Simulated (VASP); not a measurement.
**Run report: Cs₂SnBr₆, geometry relaxation (part 4 of 5)**

Continued. System: Cs₂SnBr₆ (Fm-3m, 9 atoms in the cell). Method: Kohn-Sham DFT of a periodic cell, PBEsol, VASP PAW PBE potentials, recommended, no spin polarisation (VASP 6.6.1); cutoff 600 eV, 4×4×4 k-mesh, Gaussian smearing of 0.03 eV. The structure derives from a Materials Project entry.

Geometry of the input (Å; fractional positions):
```
0.0000  5.4931  5.4931
5.4931  0.0000  5.4931
5.4931  5.4931  0.0000
Cs 0.7500  0.7500  0.7500
Cs 0.2500  0.2500  0.2500
Sn 0.0000  0.0000  0.0000
Br 0.2394  0.2394  0.7606
Br 0.7606  0.7606  0.2394
Br 0.7606  0.2394  0.2394
Br 0.2394  0.7606  0.2394
Br 0.2394  0.7606  0.7606
Br 0.7606  0.2394  0.7606
```

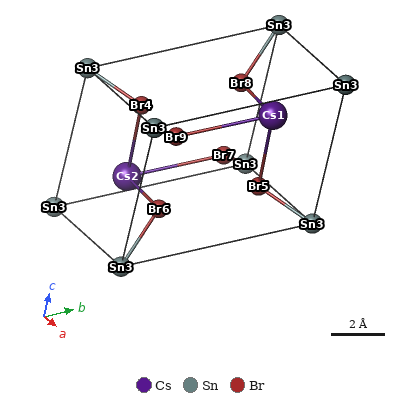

**Figure 1.** The geometry at step 1 of the log (ball-and-stick view of the cell of the calculation, seen slightly off an axis; atoms are numbered from 1 in the order of the input).

## Parts of OUTCAR, continued
```
 -----------------------------------------------------------------------------
  energy-cutoff  :      600.00
  volume of cell :      317.25
      direct lattice vectors                 reciprocal lattice vectors
    -0.000000000  5.413224195  5.413224195    -0.092366394  0.092366394  0.092366394
     5.413224195 -0.000000000  5.413224195     0.092366394 -0.092366394  0.092366394
     5.413224195  5.413224195 -0.000000000     0.092366394  0.092366394 -0.092366394

 POSITION                                       TOTAL-FORCE (eV/Angst)
 -----------------------------------------------------------------------------------
      8.11984      8.11984      8.11984        -0.000000      0.000000      0.000000
      2.70661      2.70661      2.70661        -0.000000     -0.000000      0.000000
      0.00000      0.00000      0.00000        -0.000000      0.000000      0.000000
      5.41322      5.41322      2.62677        -0.000000      0.000000     -0.022767
      5.41322      5.41322      8.19968        -0.000000      0.000000      0.022767
      2.62677      5.41322      5.41322        -0.022767      0.000000      0.000000
      5.41322      2.62677      5.41322        -0.000000     -0.022767      0.000000
      8.19968      5.41322      5.41322         0.022767      0.000000      0.000000
      5.41322      8.19968      5.41322        -0.000000      0.022767      0.000000
 -----------------------------------------------------------------------------------
    total drift:                                0.000000      0.000000      0.000000

  FREE ENERGIE OF THE ION-ELECTRON SYSTEM (eV)
  ---------------------------------------------------
  free  energy   TOTEN  =       -28.5654501112 eV

  energy  without entropy=      -28.5654501112  energy(sigma->0) =      -28.56545011

--------------------------------------- Ionic step        9  -------------------------------------------

 number of electron      74.0000004 magnetization

 Free energy of the ion-electron system (eV)
  ---------------------------------------------------
  ext. energy  EPLUGINS =         0.00000000
  ---------------------------------------------------
  free energy    TOTEN  =       -28.56575330 eV

  energy without entropy =      -28.56575330  energy(sigma->0) =      -28.56575330

 E-fermi :   0.2982     XC(G=0):  -8.3583     alpha+bet : -7.6847

 val. band max:        0.1060603099   @ k =   0.0000   0.0000   0.0000
 cond. band min:       1.3778374553   @ k =   0.0000   0.0000   0.0000
 fundamental gap:      1.2717771454
 Fermi energy:         0.2982100796

 k-point     1 :       0.0000    0.0000    0.0000
  band No.  band energies     occupation
      1     -20.7221      2.00000
      2     -20.7221      2.00000
      3     -20.6216      2.00000
      4     -20.6216      2.00000
      5     -20.6216      2.00000
      6     -19.3276      2.00000
      7     -19.3142      2.00000
      8     -13.8117      2.00000
      9     -13.1497      2.00000
     10     -13.1497      2.00000
     11     -13.1497      2.00000
     12     -12.7918      2.00000
     13     -12.7918      2.00000
     14      -6.5520      2.00000
     15      -6.3166      2.00000
     16      -6.3166      2.00000
     17      -6.3166      2.00000
     18      -6.2060      2.00000
     19      -6.2060      2.00000
     20      -6.2060      2.00000
     21      -3.0478      2.00000
     22      -3.0478      2.00000
     23      -3.0478      2.00000
     24      -1.6068      2.00000
     25      -1.6068      2.00000
     26      -1.6068      2.00000
     27      -0.6605      2.00000
     28      -0.6605      2.00000
     29      -0.6605      2.00000
     30      -0.5445      2.00000
     31      -0.5445      2.00000
     32      -0.2936      2.00000
     33      -0.2936      2.00000
     34      -0.2936      2.00000
     35       0.1061      2.00000
     36       0.1061      2.00000
     37       0.1061      2.00000
     38       1.3778      0.00000
     39       5.0922      0.00000
     40       5.2191      0.00000
     41       5.2191      0.00000
     42       5.2191      0.00000
     43       5.5881      0.00000
     44       5.5881      0.00000

 k-point     2 :       0.2500    0.0000    0.0000
  band No.  band energies     occupation
      1     -20.7221      2.00000
      2     -20.7221      2.00000
      3     -20.6216      2.00000
      4     -20.6216      2.00000
      5     -20.6216      2.00000
      6     -19.3252      2.00000
      7     -19.3157      2.00000
      8     -13.7785      2.00000
      9     -13.2086      2.00000
     10     -13.1274      2.00000
     11     -13.1274      2.00000
     12     -12.8203      2.00000
     13     -12.8203      2.00000
     14      -6.4611      2.00000
     15      -6.2806      2.00000
     16      -6.2806      2.00000
     17      -6.2292      2.00000
     18      -6.1994      2.00000
     19      -6.1994      2.00000
     20      -6.1512      2.00000
     21      -3.2274      2.00000
     22      -2.9075      2.00000
     23      -2.9075      2.00000
     24      -1.7197      2.00000
     25      -1.5552      2.00000
     26      -1.5552      2.00000
     27      -0.8484      2.00000
     28      -0.8484      2.00000
     29      -0.8169      2.00000
     30      -0.7896      2.00000
     31      -0.7896      2.00000
     32      -0.5718      2.00000
     33      -0.3042      2.00000
     34      -0.3042      2.00000
     35      -0.0588      2.00000
     36      -0.0588      2.00000
     37      -0.0090      2.00000
     38       1.8697      0.00000
     39       5.1126      0.00000
     40       5.6643      0.00000
     41       5.7957      0.00000
     42       5.7957      0.00000
     43       5.9933      0.00000
     44       5.9933      0.00000

 k-point     3 :       0.5000    0.0000    0.0000
  band No.  band energies     occupation
      1     -20.7222      2.00000
      2     -20.7222      2.00000
      3     -20.6216      2.00000
      4     -20.6216      2.00000
      5     -20.6216      2.00000
      6     -19.3200      2.00000
      7     -19.3200      2.00000
      8     -13.7375      2.00000
      9     -13.2750      2.00000
     10     -13.1001      2.00000
     11     -13.1001      2.00000
     12     -12.8537      2.00000
     13     -12.8537      2.00000
     14      -6.3702      2.00000
     15      -6.2210      2.00000
     16      -6.2210      2.00000
     17      -6.2161      2.00000
     18      -6.2161      2.00000
     19      -6.1268      2.00000
     20      -6.0985      2.00000
     21      -3.3986      2.00000
     22      -2.7224      2.00000
     23      -2.7224      2.00000
     24      -1.7886      2.00000
     25      -1.4781      2.00000
     26      -1.4781      2.00000
     27      -1.2862      2.00000
     28      -1.0815      2.00000
     29      -1.0815      2.00000
     30      -1.0758      2.00000
     31      -1.0758      2.00000
     32      -0.4155      2.00000
     33      -0.3353      2.00000
     34      -0.3353      2.00000
     35      -0.1914      2.00000
     36      -0.1495      2.00000
     37      -0.1495      2.00000
     38       2.3146      0.00000
     39       4.9027      0.00000
     40       6.3764      0.00000
     41       6.4497      0.00000
     42       6.4497      0.00000
     43       6.5699      0.00000
     44       6.6180      0.00000

 k-point     4 :       0.2500    0.2500    0.0000
  band No.  band energies     occupation
      1     -20.7222      2.00000
      2     -20.7221      2.00000
      3     -20.6216      2.00000
      4     -20.6216      2.00000
      5     -20.6216      2.00000
      6     -19.3247      2.00000
      7     -19.3158      2.00000
      8     -13.7684      2.00000
      9     -13.1565      2.00000
     10     -13.1565      2.00000
     11     -13.1551      2.00000
     12     -12.8697      2.00000
     13     -12.7890      2.00000
     14      -6.4304      2.00000
     15      -6.2640      2.00000
     16      -6.2640      2.00000
     17      -6.2204      2.00000
     18      -6.1800      2.00000
     19      -6.1800      2.00000
     20      -6.1561      2.00000
     21      -3.0228      2.00000
     22      -3.0228      2.00000
     23      -2.9790      2.00000
     24      -1.8430      2.00000
     25      -1.4904      2.00000
     26      -1.4904      2.00000
     27      -1.0873      2.00000
     28      -0.7962      2.00000
     29      -0.7933      2.00000
     30      -0.7601      2.00000
     31      -0.7601      2.00000
     32      -0.5504      2.00000
     33      -0.4184      2.00000
     34      -0.4184      2.00000
     35      -0.2449      2.00000
     36      -0.2449      2.00000
     37       0.0931      2.00000
     38       2.0266      0.00000
     39       5.6473      0.00000
     40       5.6473      0.00000
     41       5.7756      0.00000
     42       5.8727      0.00000
     43       6.1420      0.00000
     44       6.2332      0.00000

 k-point     5 :       0.5000    0.2500    0.0000
  band No.  band energies     occupation
      1     -20.7222      2.00000
      2     -20.7221      2.00000
      3     -20.6216      2.00000
      4     -20.6216      2.00000
      5     -20.6216      2.00000
      6     -19.3214      2.00000
      7     -19.3182      2.00000
      8     -13.7280      2.00000
      9     -13.2283      2.00000
     10     -13.1350      2.00000
     11     -13.1290      2.00000
     12     -12.8958      2.00000
     13     -12.8165      2.00000
     14      -6.3513      2.00000
     15      -6.2194      2.00000
     16      -6.1982      2.00000
     17      -6.1815      2.00000
     18      -6.1645      2.00000
     19      -6.1394      2.00000
     20      -6.1094      2.00000
     21      -3.2039      2.00000
     22      -2.8708      2.00000
     23      -2.7960      2.00000
     24      -1.9004      2.00000
     25      -1.5672      2.00000
     26      -1.3878      2.00000
     27      -1.3250      2.00000
     28      -1.1071      2.00000
     29      -1.0691      2.00000
     30      -0.8744      2.00000
     31      -0.8333      2.00000
     32      -0.5757      2.00000
     33      -0.5357      2.00000
     34      -0.4652      2.00000
     35      -0.4223      2.00000
     36      -0.3576      2.00000
     37      -0.0393      2.00000
     38       2.4613      0.00000
     39       5.4685      0.00000
     40       6.2769      0.00000
     41       6.4121      0.00000
     42       6.6627      0.00000
     43       6.8597      0.00000
     44       6.8637      0.00000

 k-point     6 :      -0.2500    0.2500    0.0000
  band No.  band energies     occupation
      1     -20.7222      2.00000
      2     -20.7222      2.00000
      3     -20.6216      2.00000
      4     -20.6216      2.00000
      5     -20.6216      2.00000
      6     -19.3222      2.00000
      7     -19.3177      2.00000
      8     -13.7406      2.00000
      9     -13.2280      2.00000
     10     -13.1579      2.00000
     11     -13.1002      2.00000
     12     -12.8536      2.00000
     13     -12.8398      2.00000
     14      -6.3795      2.00000
     15      -6.2358      2.00000
     16      -6.2051      2.00000
     17      -6.2016      2.00000
     18      -6.1661      2.00000
     19      -6.1579      2.00000
     20      -6.1286      2.00000
     21      -3.2212      2.00000
     22      -2.9690      2.00000
     23      -2.7232      2.00000
     24      -1.7823      2.00000
     25      -1.6038      2.00000
     26      -1.4933      2.00000
     27      -1.1804      2.00000
     28      -1.1669      2.00000
     29      -0.8977      2.00000
     30      -0.8512      2.00000
     31      -0.8152      2.00000
     32      -0.5900      2.00000
     33      -0.5669      2.00000
     34      -0.3564      2.00000
     35      -0.3096      2.00000
     36      -0.1552      2.00000
     37      -0.1472      2.00000
     38       2.3171      0.00000
     39       5.3579      0.00000
     40       5.9797      0.00000
     41       6.3715      0.00000
     42       6.4860      0.00000
     43       6.4871      0.00000
     44       6.7132      0.00000

 k-point     7 :       0.5000    0.5000    0.0000
  band No.  band energies     occupation
      1     -20.7222      2.00000
      2     -20.7221      2.00000
      3     -20.6216      2.00000
      4     -20.6216      2.00000
      5     -20.6216      2.00000
      6     -19.3219      2.00000
      7     -19.3174      2.00000
      8     -13.7179      2.00000
      9     -13.1632      2.00000
     10     -13.1632      2.00000
     11     -13.1557      2.00000
     12     -12.9591      2.00000
     13     -12.7862      2.00000
     14      -6.3183      2.00000
     15      -6.2100      2.00000
     16      -6.2100      2.00000
     17      -6.1537      2.00000
     18      -6.1537      2.00000
     19      -6.1164      2.00000
     20      -6.0892      2.00000
     21      -2.9984      2.00000
     22      -2.9984      2.00000
     23      -2.8109      2.00000
     24      -2.0785      2.00000
     25      -1.5921      2.00000
     26      -1.2680      2.00000
     27      -1.2623      2.00000
     28      -1.2623      2.00000
     29      -0.9152      2.00000
     30      -0.8671      2.00000
     31      -0.8671      2.00000
     32      -0.6633      2.00000
     33      -0.6633      2.00000
     34      -0.5568      2.00000
     35      -0.5500      2.00000
     36      -0.5500      2.00000
     37       0.0803      2.00000
     38       2.5919      0.00000
     39       6.0355      0.00000
     40       6.0355      0.00000
     41       6.3854      0.00000
     42       6.8912      0.00000
     43       7.0858      0.00000
     44       7.2248      0.00000

 k-point     8 :      -0.2500    0.5000    0.2500
  band No.  band energies     occupation
      1     -20.7222      2.00000
      2     -20.7221      2.00000
      3     -20.6216      2.00000
      4     -20.6216      2.00000
      5     -20.6216      2.00000
      6     -19.3197      2.00000
      7     -19.3197      2.00000
      8     -13.7145      2.00000
      9     -13.1944      2.00000
     10     -13.1594      2.00000
     11     -13.1594      2.00000
     12     -12.8879      2.00000
     13     -12.8293      2.00000
     14      -6.3329      2.00000
     15      -6.1826      2.00000
     16      -6.1826      2.00000
     17      -6.1725      2.00000
     18      -6.1379      2.00000
     19      -6.1326      2.00000
     20      -6.1118      2.00000
     21      -3.0395      2.00000
     22      -2.9113      2.00000
     23      -2.9113      2.00000
     24      -1.8180      2.00000
     25      -1.8180      2.00000
     26      -1.2990      2.00000
     27      -1.2473      2.00000
     28      -1.1678      2.00000
     29      -0.9508      2.00000
     30      -0.9508      2.00000
     31      -0.7800      2.00000
     32      -0.7800      2.00000
     33      -0.6816      2.00000
     34      -0.5599      2.00000
     35      -0.5032      2.00000
     36      -0.2116      2.00000
     37      -0.2116      2.00000
     38       2.6071      0.00000
     39       5.9087      0.00000
     40       6.2851      0.00000
     41       6.2851      0.00000
     42       7.2139      0.00000
     43       7.2139      0.00000
     44       7.3128      0.00000

------------------------ aborting loop because EDIFF is reached ----------------------------------------

  FORCE on cell =-STRESS in cart. coord.  units (eV):
  Direction    XX          YY          ZZ          XY          YZ          ZX
  --------------------------------------------------------------------------------------
  -------------------------------------------------------------------------------------
  Total       -0.0031696     -0.0031696     -0.0031696      0.0000000      0.0000000      0.0000000
  in kB       -0.0160539     -0.0160539     -0.0160539      0.0000000      0.0000000      0.0000000
  external PRESSURE =      -0.0160539 kB  Pullay stress =       0.0000000 kB

 VOLUME and BASIS-vectors are now :
 -----------------------------------------------------------------------------
  energy-cutoff  :      600.00
  volume of cell :      316.32
      direct lattice vectors                 reciprocal lattice vectors
    -0.000000000  5.407970309  5.407970309    -0.092456129  0.092456129  0.092456129
     5.407970309 -0.000000000  5.407970309     0.092456129 -0.092456129  0.092456129
     5.407970309  5.407970309 -0.000000000     0.092456129  0.092456129 -0.092456129

 POSITION                                       TOTAL-FORCE (eV/Angst)
 -----------------------------------------------------------------------------------
      8.11196      8.11196      8.11196         0.000000      0.000000     -0.000000
      2.70399      2.70399      2.70399         0.000000      0.000000     -0.000000
      0.00000      0.00000      0.00000        -0.000000      0.000000     -0.000000
      5.40797      5.40797      2.62364        -0.000000      0.000000      0.002356
      5.40797      5.40797      8.19230        -0.000000      0.000000     -0.002356
      2.62364      5.40797      5.40797         0.002356      0.000000     -0.000000
      5.40797      2.62364      5.40797        -0.000000      0.002356     -0.000000
      8.19230      5.40797      5.40797        -0.002356      0.000000      0.000000
      5.40797      8.19230      5.40797        -0.000000     -0.002356      0.000000
 -----------------------------------------------------------------------------------
    total drift:                               -0.000000     -0.000000      0.000000

  FREE ENERGIE OF THE ION-ELECTRON SYSTEM (eV)
  ---------------------------------------------------
  free  energy   TOTEN  =       -28.5657533014 eV

  energy  without entropy=      -28.5657533014  energy(sigma->0) =      -28.56575330

 reached required accuracy - stopping structural energy minimisation
```

## CONTCAR
```
Cs2SnBr6
   1.00000000000000
    -0.0000000000000000    5.4079703088499098    5.4079703088499107
     5.4079703088499107   -0.0000000000000000    5.4079703088499107
     5.4079703088499107    5.4079703088499098   -0.0000000000000000
  Cs              Sn              Br
     2     1     6
Direct
     0.7500000000000000    0.7500000000000000    0.7500000000000000
     0.2500000000000000    0.2500000000000000    0.2500000000000000
     0.0000000000000000    0.0000000000000000    0.0000000000000000
     0.2425714188533941    0.2425714188533941    0.7574285811466058
     0.7574285811466058    0.7574285811466058    0.2425714188533941
     0.7574285811466058    0.2425714188533941    0.2425714188533941
     0.2425714188533941    0.7574285811466058    0.2425714188533941
     0.2425714188533941    0.7574285811466058    0.7574285811466058
     0.7574285811466058    0.2425714188533941    0.7574285811466058

  0.00000000E+00  0.00000000E+00  0.00000000E+00
  0.00000000E+00  0.00000000E+00  0.00000000E+00
  0.00000000E+00  0.00000000E+00  0.00000000E+00
  0.00000000E+00  0.00000000E+00  0.00000000E+00
  0.00000000E+00  0.00000000E+00  0.00000000E+00
  0.00000000E+00  0.00000000E+00  0.00000000E+00
  0.00000000E+00  0.00000000E+00  0.00000000E+00
  0.00000000E+00  0.00000000E+00  0.00000000E+00
  0.00000000E+00  0.00000000E+00  0.00000000E+00
```

## Trajectory as extended XYZ (Å, eV, eV/Å), 9 frames, from step=0 to step=8
```
9
Lattice="0.0000 5.4931 5.4931 5.4931 0.0000 5.4931 5.4931 5.4931 0.0000" Properties=species:S:1:pos:R:3:forces:R:3 step=0 energy=-28.54325
Cs    8.2397    8.2397    8.2397    0.0000   0.0000   0.0000
Cs    2.7466    2.7466    2.7466    0.0000   0.0000   0.0000
Sn    0.0000    0.0000    0.0000    0.0000   0.0000   0.0000
Br    5.4931    5.4931    2.6296    0.0000   0.0000  -0.0161
Br    5.4931    5.4931    8.3567    0.0000   0.0000   0.0161
Br    2.6296    5.4931    5.4931   -0.0161   0.0000   0.0000
Br    5.4931    2.6296    5.4931    0.0000  -0.0161   0.0000
Br    8.3567    5.4931    5.4931    0.0161   0.0000   0.0000
Br    5.4931    8.3567    5.4931    0.0000   0.0161   0.0000
9
Lattice="0.0000 5.4641 5.4641 5.4641 0.0000 5.4641 5.4641 5.4641 -0.0000" Properties=species:S:1:pos:R:3:forces:R:3 step=1 energy=-28.55197
Cs    8.1961    8.1961    8.1961    0.0000   0.0000   0.0000
Cs    2.7320    2.7320    2.7320    0.0000   0.0000   0.0000
Sn    5.4641   10.9281    5.4641    0.0000   0.0000   0.0000
Br    5.4641    5.4641    2.6149    0.0000   0.0000   0.1045
Br    5.4641    5.4641    8.3132    0.0000   0.0000  -0.1045
Br    2.6149    5.4641    5.4641    0.1045   0.0000   0.0000
Br    5.4641    2.6149    5.4641    0.0000   0.1045   0.0000
Br    8.3132    5.4641    5.4641   -0.1045   0.0000   0.0000
Br    5.4641    8.3132    5.4641    0.0000  -0.1045   0.0000
```

Timing: the PBEsol cell relaxation behind this (9 atoms in its input) took 7.5 min of wall time on 4 MPI ranks of Intel Xeon Platinum 8259CL (Skylake/Cascade Lake). The command was `mpirun -np 4 vasp_std > vasp.out`. The host was shared with other jobs, which can slow a run.
